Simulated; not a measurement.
The calculation's input:

```
crystal:
  lattice:
    - [0.0, 3.307128125, 3.307128125]
    - [3.307128125, 0.0, 3.307128125]
    - [3.307128125, 3.307128125, 0.0]
  atoms:
    - { symbol: Ba, position: [0.0, 0.0, 0.0] }
    - { symbol: S, position: [0.5, 0.5, 0.5] }
basis:
  ecutwfc: 420
kpoints:
  mp_grid: { grid: [8, 8, 8] }
hamiltonian:
  xc: pbe
scf:
  occupations: { method: gaussian, width: 0.02 }
output:
  forces: true
  stress: true
  eigenvalues: true
  populations: true
  write_density: true
  write_potential: true
  elf: true
  volumetric_format: npy
```

Launched as:

```sh
dft run input.yaml --threads 1 --pin off --max-ram 1331MiB --backend cpu --events-out ev --progress --plain --runs-dir out
```

Below, planes, directions and counts refer to the conventional cell (a = 6.61 Å, b = 6.61 Å, c = 6.61 Å, α = 90.00°, β = 90.00°, γ = 90.00°).

Space group Fm-3m; changed on purpose from its base cell (strained, and its atoms moved where the space group lets them); computed pressure about −3 GPa in this cell.

Level of theory: DFT PBE, scalar-relativistic, plane waves, PAW.

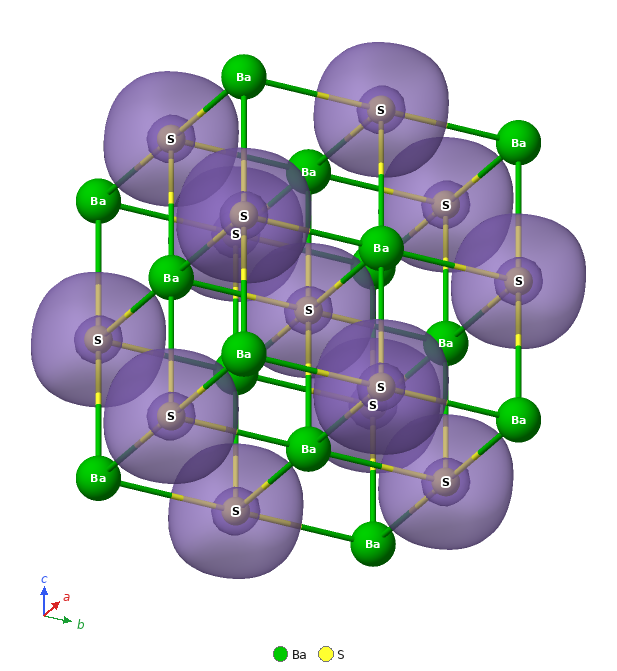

BaS. Isosurface of the ELF at 0.65 (purple), seen at an oblique angle. Core shells and regions of very low density are left out. Sticks mark near contacts.

In a PAW calculation such maps are meaningful between the atoms, not at the nuclei.

> Where are the electrons localised?

At this value the surface marks out four regions wrapped around S (the valence shell of each), counted in one cell of 8 atoms. Regions shared between cells count once.

Values along the shortest contacts:
Ba–S (3.31 Å): the ELF peaks at about 0.85 in the valence shell of S, 0.9 Å from its nucleus, and drops to about 0.10 between the two atoms; a closed-shell, largely ionic contact.

> Does the calculation give a band gap?

It is gapped, with a Kohn–Sham gap of 2.3 eV on the k-point mesh, an upper bound to the gap of this method.

Run time: the PBE single point behind this (2 atoms in its input) needed 3 s on one thread (processor not recorded). The program was a development build.
